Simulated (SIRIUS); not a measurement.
**A series of single points on HgTe**

System: HgTe (F-43m, 2 atoms in the cell).
Method: Kohn-Sham DFT of a periodic cell, PBEsol, dojo-sr-pbesol-0.4.1-standard, no spin polarisation (SIRIUS 7.10.0).

The 7 runs differ only in the geometry, by an even scaling of the cell at fixed fractional positions. The structure derives from an entry of the Crystallography Open Database.

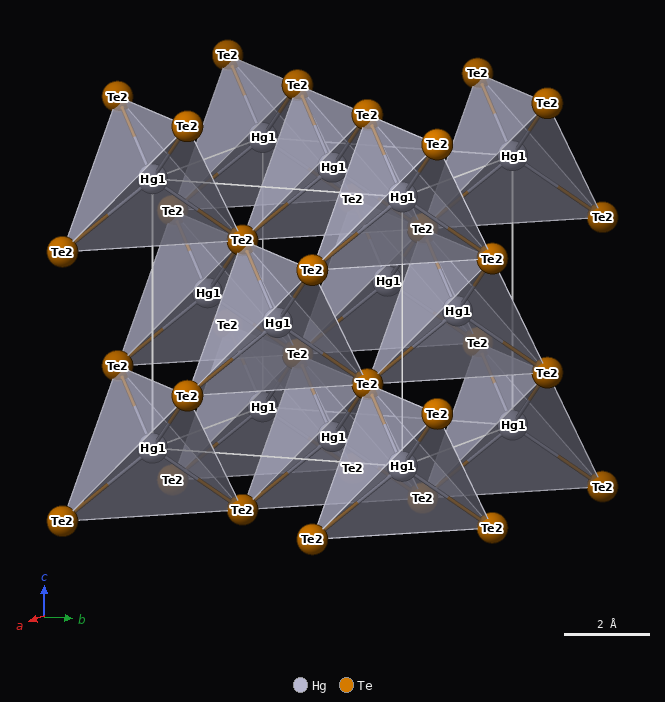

Figure 1. The structure of run 4 (polyhedral view of the cell 4 times as large as that of the calculation, set on its symmetry axes, seen slightly off an axis; polyhedra are completed across the faces of the cell; atoms are numbered from 1 in the order of the input).

**Input of run 4**
```
{
  "control": {
    "processing_unit": "cpu",
    "verbosity": 2,
    "num_bands_to_print": 27,
    "print_forces": true,
    "print_stress": true
  },
  "parameters": {
    "electronic_structure_method": "pseudopotential",
    "xc_functionals": ["XC_GGA_X_PBE_SOL", "XC_GGA_C_PBE_SOL"],
    "gk_cutoff": 9.0,
    "pw_cutoff": 18.0,
    "ngridk": [7, 7, 7],
    "shiftk": [0, 0, 0],
    "smearing": "fermi_dirac",
    "smearing_width": 0.0018374661,
    "num_bands": 27,
    "num_mag_dims": 0,
    "num_dft_iter": 100,
    "energy_tol": 1e-08,
    "density_tol": 1e-06
  },
  "iterative_solver": {
    "type": "davidson",
    "min_tolerance": 1e-09,
    "tolerance_scale": [0.1, 0.25]
  },
  "mixer": {
    "type": "anderson",
    "beta": 0.7,
    "max_history": 8
  },
  "settings": {
    "tol_ne": 1e-10,
    "pseudo_grid_cutoff": 6.5
  },
  "unit_cell": {
    "lattice_vectors": [
      [0.0, 6.07452462761, 6.07452462761],
      [6.07452462761, 0.0, 6.07452462761],
      [6.07452462761, 6.07452462761, 0.0]
    ],
    "atom_coordinate_units": "lattice",
    "atom_types": ["Hg", "Te"],
    "atom_files": {
      "Te": "Te.json",
      "Hg": "Hg.json"
    },
    "atoms": {
      "Hg": [
        [0.0, 0.0, 0.0]
      ],
      "Te": [
        [0.75, 0.75, 0.75]
      ]
    }
  }
}
```

Command:
```bash
upf_to_json Te.upf
upf_to_json Hg.upf
OMP_NUM_THREADS=1 sirius.scf --input=sirius.json --output=out.json --task=0
```

Lattice vectors (Å) and fractional positions of run 4:
```
   0.000000    3.214500    3.214500
   3.214500    0.000000    3.214500
   3.214500    3.214500    0.000000
Hg  0.000000  0.000000  0.000000
Te  0.750000  0.750000  0.750000
```

Run 5 differs from it as follows:
```diff
-      [0.0, 6.07452462761, 6.07452462761],
-      [6.07452462761, 0.0, 6.07452462761],
-      [6.07452462761, 6.07452462761, 0.0]
+      [0.0, 6.11475443997, 6.11475443997],
+      [6.11475443997, 0.0, 6.11475443997],
+      [6.11475443997, 6.11475443997, 0.0]
```

**Results, with one run withheld**

```tsv
run	volume per atom (Å³)	free energy per atom, from the lowest run given (meV)	pressure (GPa)
1	31.223	51.93	5.53
2	31.887	31.86	4.15
3	32.551	17.20	2.92
4	33.215	7.36	1.82
5	33.880	?	?
6	34.544	0.00	−0.01
7	35.208	1.59	−0.77
```

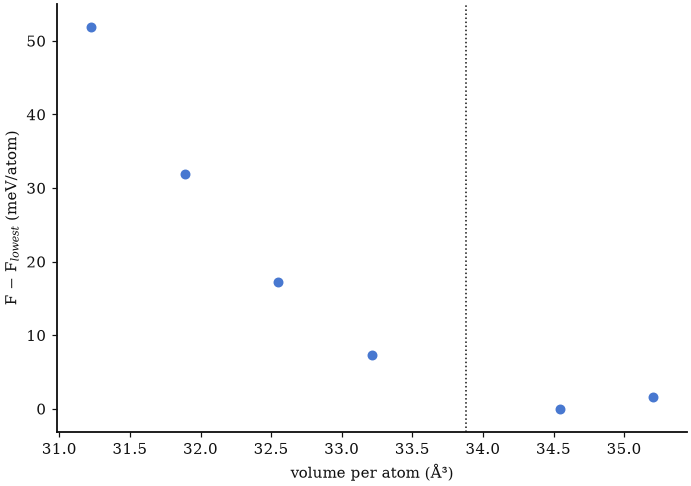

Figure 2. Free energy per atom of the runs given; the dotted line marks run 5.

What should run 5 give?

A cubic polynomial in V^(−2/3) (the Birch–Murnaghan form), fitted to the 6 runs given, misses them by under 0.01 meV per atom. With x = V^(−2/3) − 0.09709 Å⁻², it reads F = 9.3197 + 6666.3 x + 1.2122e+06 x² + 7.1477e+06 x³ (meV per atom). At run 5 it gives 1.78 meV per atom, and the run itself gives 1.78. The slope of the fit gives a pressure −dF/dV of 0.87 GPa there, and the run prints 0.85 GPa. The fit has its minimum at 34.549 Å³ per atom, where V d²F/dV² gives 42.2 GPa: the bulk modulus at this level, since symmetry fixes the shape and the positions.

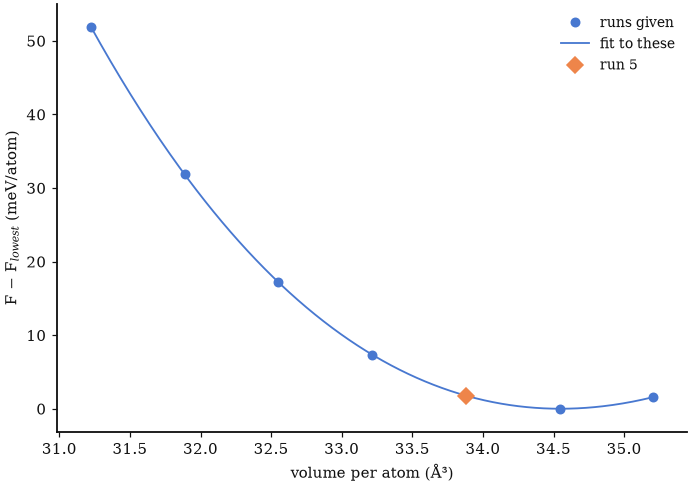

Figure 3. The fit and the withheld run.

**Some lines of the output (run 5)**
```
[...]
[find] Free energy (E-TS)             :    -271.24181615 (Ha),    -542.48363231 (Ry)
[find] band gap (eV)                  :       0.00000004
[find] Efermi                         :       0.32006558
[find] Total energy                   :    -271.24179024 (Ha),    -542.48358048 (Ry)
[find] Free energy (E-TS)             :    -271.24181618 (Ha),    -542.48363236 (Ry)
[find] band gap (eV)                  :       0.00000001
[find] Efermi                         :       0.32007435
[find] Free energy (E-TS)             :    -271.24181619 (Ha),    -542.48363237 (Ry)
[find] band gap (eV)                  :       0.00000000
[find] Efermi                         :       0.32007438
[find] Total energy                   :    -271.24179024 (Ha),    -542.48358049 (Ry)
[find] Efermi                         :       0.32007572
[find] Efermi                         :       0.32007543
[find] Efermi                         :       0.32007546
```

Notes: Spin–orbit coupling is left out, which matters for Hg.

Cost: 7 timed runs behind this (PBEsol single point; inputs of 2 atoms) needed 85 to 97 s of wall time each (median 91 s), on one thread of Arm Neoverse V1. The hosts were shared with other jobs, which can slow a run.
